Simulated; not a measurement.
## Band-structure calculation of AlP

AlP (2 atoms in the cell), computed with DFT, PBE, plane waves, PAW, no spin polarisation.

The structure derives from an entry of the Crystallography Open Database. The geometry comes from this level: r2SCAN (a point of a series of strains). It belongs to a series of runs on one base structure; here: hydrostatic strain -2.8%. Figures and captions count atoms from 1; the log counts them from 0 in places.

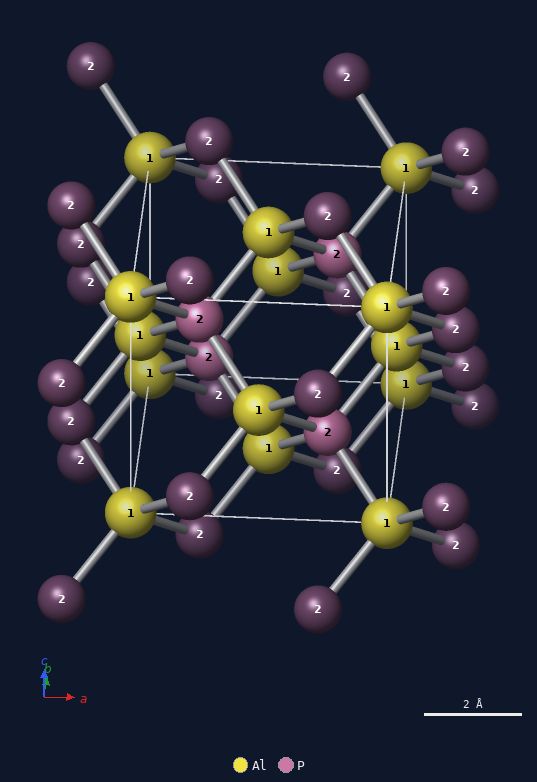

Fig. 1: The input geometry (ball-and-stick view of the cell 4 times as large as that of the calculation, set on its symmetry axes, seen at an oblique angle; neighbours outside the cell are drawn fainter; atoms are numbered from 1 in the order of the input). Near neighbours in the crystal (not all of them lie inside the picture): Al has 4 P at 2.31 Å; P has 4 Al at 2.31 Å.

**Key numbers**

```json
{"quantity": "outcome", "value": "converged"}
{"quantity": "space group (tolerance 0.01 Å)", "value": "F-43m (216)"}
{"quantity": "electrons treated", "value": "8"}
{"quantity": "free energy", "value": "−1294.3262 eV"}
{"quantity": "Fermi energy", "value": "6.499 eV"}
{"quantity": "gap on the k-point mesh", "value": "1.42 eV"}
{"quantity": "pressure", "value": "10.23 GPa"}
{"quantity": "largest force (length of the vector)", "value": "under 0.001 eV/Å"}
{"quantity": "hardware", "value": "4 threads of Arm Neoverse N1, 16 GiB of memory available, shared host"}
{"quantity": "wall time", "value": "0.96 s (CPU time 3.1 s)"}
{"quantity": "peak memory", "value": "0.29 GiB"}
```

**Remarks**

The cell is under a pressure of 10.2 GPa at this level, so it is not at its volume of zero pressure.

**The input**
```yaml
crystal:
  lattice:
    - [0.0, 2.6631093445, 2.6631093445]
    - [2.6631093445, 0.0, 2.6631093445]
    - [2.6631093445, 2.6631093445, 0.0]
  atoms:
    - { symbol: Al, position: [0.0, 0.0, 0.0] }
    - { symbol: P, position: [0.25, 0.25, 0.25] }
kpoints:
  mp_grid: { grid: [8, 8, 8] }
  band_path:
    path:
      - [0.0, 0.0, 0.0]
      - [-0.5, -0.5, 0.0]
      - [-0.375, -0.375, 0.25]
      - [-0.375, 0.0, 0.375]
      - [0.0, 0.0, 0.5]
      - [-0.5, -0.25, 0.25]
      - [0.0, 0.5, 0.5]
    npoints: 1
hamiltonian:
  xc: pbe
scf:
  occupations: { method: fermi_dirac, width: 0.02 }
  n_extra_bands: 4
output:
  forces: true
  stress: true
  eigenvalues: true
  write_density: true
  write_potential: true
  elf: true
  volumetric_format: npy
```

Launched with:
```bash
dft run input.yaml --threads 4 --pin off --max-ram 3686MiB --backend cpu --events-out ev --progress --plain --runs-dir out
```

**Output**
```
scf.n_extra_bands = 4 over 4 filled bands (N_el = 8.0): the run solves 8 bands
Engine: dft, aarch64-unknown-linux-gnu
Pseudopotentials: kind: paw
Pseudopotential: Al, paw, valence charge 3, recommended cutoff 420 eV (normal), Al.paw
Pseudopotential: P, paw, valence charge 5, recommended cutoff 420 eV (normal), P.paw
Functional definition: PBE
  parameter kappa = 0.804
  parameter beta = 0.06672455060314922
  exchange = pbe_x(kappa = kappa, mu = beta*pi^2/3)
  correlation = pbe_c(beta = beta)
Crystal: 2 atoms, lattice volume = 37.774 Å³
Basis set: ecut = 420 eV, 725 PW (Γ), exchange–correlation on 54×54×54 points (8 copies of the dense FFT grid, shifted against one another)
Bands: 8, of which v1, the nominal top of the filled ones, is band 4 counted from 1 (3 counted from 0)
Symmetry: 24 space group operations
Space group: F-43m (ITA 216), of the structure as read, at distance tolerance 3.4e-5 Å
k-points: 29 of 512 (time reversal used)
Non-local potential: Al, projectors of the file, l = 0: 2, l = 1: 2, l = 2: 1
Non-local potential: P, projectors of the file, l = 0: 2, l = 1: 2, l = 2: 2
PAW form: soft (Blöchl's): semilocal exchange-correlation on the pseudo side does not see the compensation charge
PAW one-centre angular grid: Al, 110 points (default); XC on 64 Gauss nodes
PAW one-centre angular grid: P, 110 points (default); XC on 64 Gauss nodes
Initial density: superposition of atomic densities (neutral atoms: chi_scale 0, normalization atom), corrected by the library's trained network
Initial wavefunctions: pseudopotential atomic-orbital guess
Functional: x = pbe(κ = 0.804, μ = 0.2195149727645171), c = pbe(β = 0.06672455060314922)
SCF iter   1: F=—  HF=-1294.326118 eV  |F-HF|=—  |Δ(HF+E_count)|=         —  Δρ=9.91e-4  dr2=5.07e-4  ethr=1.77e-3  ⟨swp⟩=6.6  Hψ=2276  notcnv=0
preconditioner: auto → none  [insulator: Δε(μ)=1.413 eV  Ē_g=10.336 eV  σ=0.020 eV  W_gap=1.00  n_scr=8 (ndim 8)  ℏωp=17.1 eV  f_vac=0.000  D(μ)=0.00/eV (n_scr^D=0)  ε∞_Penn≈3.7]
SCF iter   2: F=—  HF=-1294.326088 eV  |F-HF|=—  |Δ(HF+E_count)|=   2.98e-5  Δρ=3.42e-4  dr2=2.66e-5  ethr=6.34e-6  ⟨swp⟩=2.2  Hψ=646  notcnv=0
SCF iter   3: F=—  HF=-1294.326164 eV  |F-HF|=—  |Δ(HF+E_count)|=   7.52e-5  Δρ=1.22e-4  dr2=2.76e-6  ethr=3.33e-7  ⟨swp⟩=2.4  Hψ=349  notcnv=0
SCF iter   4: F=—  HF=-1294.326170 eV  |F-HF|=—  |Δ(HF+E_count)|=   6.74e-6  Δρ=1.99e-5  dr2=2.41e-7  ethr=3.45e-8  ⟨swp⟩=2.1  Hψ=340  notcnv=0
iter 5 did not close the SCF: its close was put off for the readings that it lacked (scf_convergence_deferred on its scf_iter line)
SCF iter   5: F=-1294.326170 eV  HF=-1294.326170 eV  |F-HF|=3.06e-9  |Δ(HF+E_count)|=   7.40e-8  Δρ=2.77e-6  dr2=1.61e-9  ethr=3.01e-9  ⟨swp⟩=2.6  Hψ=339  notcnv=0
SCF iter   6: F=-1294.326170 eV  HF=-1294.326170 eV  |F-HF|=2.84e-11  |Δ(HF+E_count)|=   3.60e-9  Δρ=4.79e-7  dr2=9.95e-11  ethr=2.01e-11  ⟨swp⟩=6.7  Hψ=1667  notcnv=0
SCF 1 converged in 6 iterations: F = -1294.326170 eV  dr2 = 9.95e-11
  greatest PAW one-centre occupation: 0.783 electrons in one spin orbital (limit 2), on the P atom at site 1 (counted from 0), in its partial waves of l = 0
NSCF: frozen V_eff on 7 k-points
SCF converged after 6 iterations
Free energy (F): -1294.326170 eV
Harris-Foulkes:  -1294.326170 eV  (|F-HF|=2.84e-11)
Internal energy: -1294.326170 eV  (E = F + TS)
E sigma→0 (E₀):  -1294.326170 eV
Fermi energy:    6.499045 eV
--- Per-component energies (eV) ---
  E_band       = 9.301939
  E_kinetic    = 96.450273
  E_local      = -76.732950  (includes V_loc(G=0)·N_el)
  E_nonlocal   = 45.433938
  E_hartree    = 23.619530
  E_xc         = -102.626394
  E_vxc        = -91.462399  (∫ρ·V_xc dr)
  E_paw        = -1037.228489  (= ΣΔE_a)
  E_vpaw       = -11.625943  (= ΣTr[D̂ρ^β])
  E_aug_tail   = 0.000001  (compensation charges beyond the density's cutoff)
  E_ewald      = -243.242079
  E_smearing   = -0.000000  (= −TS)
  E_closure    = -0.000000  (closes the sum)
  Σ components = -1294.326170   (vs F -1294.326170, Δ=0.00e0)
--- Forces (eV/Å), atoms counted from 1 ---
  atom   1  Al     0.00000000    -0.00000000    -0.00000000
  atom   2  P     -0.00000000     0.00000000     0.00000000
  max |Σ_I F_I| component: 7.40e-17 eV/Å
--- Stress (GPa, compression-positive) ---
       10.230800       0.000000      -0.000000
        0.000000      10.230800       0.000000
       -0.000000       0.000000      10.230800
  P = ⅓ Tr σ = 10.2308 GPa (102.308 kbar)
--- Band table (eV; the first three rows and the last of 29) ---
  k-point 0: bands = ["-6.1560", "5.7872", "5.7872", "5.7872", "9.7406", "10.4520", "10.4520", "10.4520"]
  k-point 1: bands = ["-5.9687", "4.5373", "5.6291", "5.6291", "9.9027", "10.7544", "10.7544", "11.2464"]
  k-point 2: bands = ["-5.4383", "2.4759", "5.3180", "5.3180", "9.4124", "11.0404", "11.0404", "13.2210"]
  k-point 28: bands = ["-3.4850", "0.6793", "2.3309", "2.7262", "10.1112", "11.9631", "12.0867", "12.4134"]
```

**File bands.tsv**
```
# k_distance	band_0	band_1	band_2	band_3	band_4	band_5	band_6	band_7
# fermi_ev = 6.499045
# lock_threshold_ev = 1e-6
# [0, 0, 0] at k_distance = 0.000000
# [-0.5, -0.5, 0] at k_distance = 1.179671
# [-0.375, -0.375, 0.25] at k_distance = 1.596748
# [-0.375, 0, 0.375] at k_distance = 2.319146
# [0, 0, 0.5] at k_distance = 3.041543
# [-0.5, -0.25, 0.25] at k_distance = 3.875697
# [0, 0.5, 0.5] at k_distance = 5.194609
# levels_relative_to = fermi_ev
# free_energy_ev = -1294.326170
# largest_residual_norms_ev = 8.570e-4 7.847e-4 1.366e-3 1.513e-3 1.298e-3 1.290e-3 7.615e-4 2.036e-3
0.000000	-12.655046	-0.711801	-0.711801	-0.711801	3.241589	3.952922	3.952922	3.952922
1.179671	-10.046093	-6.277371	-2.966904	-2.966904	0.711706	1.724090	10.989815	10.989815
1.596748	-10.076812	-5.952748	-4.432249	-2.568855	1.650344	4.517098	8.030750	8.426253
2.319146	-10.076812	-5.952748	-4.432249	-2.568855	1.650344	4.517098	8.030750	8.426253
3.041543	-10.787402	-6.579150	-1.516362	-1.516362	2.385391	4.115503	4.115503	7.757882
3.875697	-9.984045	-5.819758	-4.168134	-3.772879	3.612193	5.464086	5.587671	5.914397
5.194609	-10.046093	-6.277371	-2.966904	-2.966904	0.711706	1.724090	10.989815	10.989815
```

**File rho_z.tsv**
```
# z_ang	rho[e/angstrom^3]
# format = dft-planar-average/11
# lattice	0.000000000	2.663109345	2.663109345
# lattice	2.663109345	0.000000000	2.663109345
# lattice	2.663109345	2.663109345	0.000000000
# sites	2
# site	13	0.000000000	0.000000000	0.000000000
# site	15	1.331554672	1.331554672	1.331554672
0.000000	2.424772e-1
0.139489	2.778539e-1
0.278978	3.071156e-1
0.418467	3.258932e-1
0.557956	3.326868e-1
0.697445	3.289616e-1
0.836935	3.176842e-1
0.976424	3.021749e-1
1.115913	2.857325e-1
1.255402	2.706213e-1
1.394891	2.565883e-1
1.534380	2.411492e-1
1.673869	2.220334e-1
1.813358	1.994146e-1
1.952847	1.758170e-1
2.092336	1.542389e-1
2.231825	1.366476e-1
2.371314	1.236840e-1
2.510804	1.150612e-1
2.650293	1.102050e-1
2.789782	1.087070e-1
2.929271	1.106167e-1
3.068760	1.167592e-1
3.208249	1.285879e-1
3.347738	1.474401e-1
3.487227	1.737095e-1
3.626716	2.063049e-1
```

**File v_z.tsv**
```
# z_ang	v_es[eV]	v_tot[eV]
# format = dft-planar-average/11
# xc	pbe
# density_cutoff_ev	1680
# datasets	Al=:simpson_from_first_knot:soft	P=:simpson_from_first_knot:soft
# lattice	0.000000000	2.663109345	2.663109345
# lattice	2.663109345	0.000000000	2.663109345
# lattice	2.663109345	2.663109345	0.000000000
# sites	2
# site	13	0.000000000	0.000000000	0.000000000
# site	15	1.331554672	1.331554672	1.331554672
0.000000	1.188008e0	-9.662875e0
0.139489	-2.760730e-2	-1.120962e1
0.278978	-1.496639e0	-1.288204e1
0.418467	-2.965348e0	-1.443369e1
0.557956	-4.121675e0	-1.557208e1
0.697445	-4.710986e0	-1.606861e1
0.836935	-4.625857e0	-1.585175e1
0.976424	-3.926253e0	-1.496589e1
1.115913	-2.762218e0	-1.351153e1
1.255402	-1.259418e0	-1.161530e1
1.394891	5.181547e-1	-9.387579e0
1.534380	2.478520e0	-6.982435e0
1.673869	4.418790e0	-4.617312e0
1.813358	6.078792e0	-2.533326e0
1.952847	7.267422e0	-9.497652e-1
2.092336	7.955907e0	8.186256e-2
2.231825	8.249461e0	6.506607e-1
2.371314	8.231002e0	8.101459e-1
2.510804	7.909477e0	5.778314e-1
2.650293	7.279335e0	-6.603228e-2
2.789782	6.390962e0	-1.064573e0
2.929271	5.398337e0	-2.221420e0
3.068760	4.485824e0	-3.454999e0
3.208249	3.756565e0	-4.745051e0
3.347738	3.183096e0	-5.984492e0
3.487227	2.660874e0	-7.150800e0
3.626716	2.053763e0	-8.335272e0
```

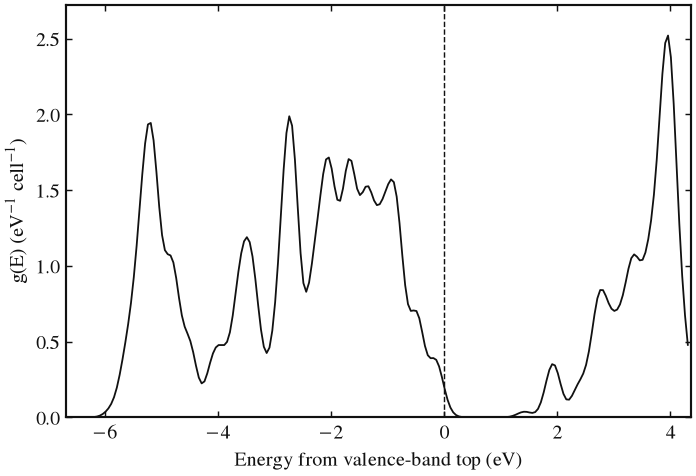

Fig. 2: Density of states (the curve is built from the levels of the k mesh with Gaussians 0.3 eV wide, which also blur the band edges), with energies from the valence-band top. There is a gap of 1.42 eV on the k-point mesh. Small ripples come from the finite k-point mesh.

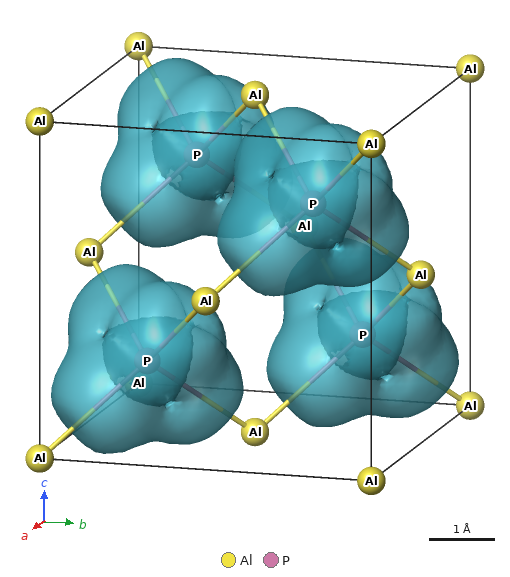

Fig. 3: Isosurface of the ELF at 0.7 (cyan), seen slightly off an axis. Core shells and regions of very low density are left out. Sticks mark near contacts. The outline is the cell set on symmetry axes. Along the contacts the grid gives the following. Al–P (2.31 Å): the ELF peaks at about 0.95 between the atoms, which marks a covalent bond. In a PAW calculation such maps are meaningful between the atoms, not at the nuclei.

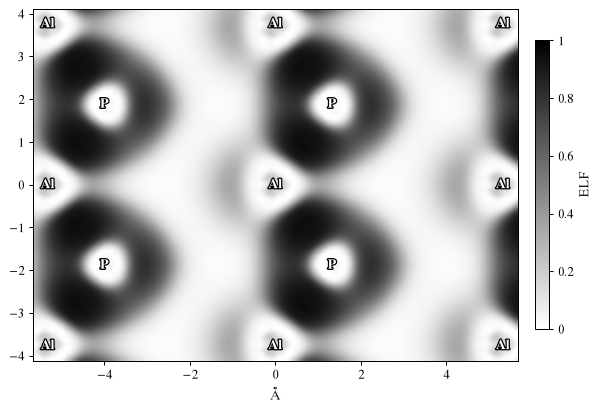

Fig. 4: ELF on the (101) plane of the conventional cell. The plane passes through Al and P nuclei. Al–P (2.31 Å): the ELF peaks at about 0.95 between the atoms (localised, shared-pair bonding).
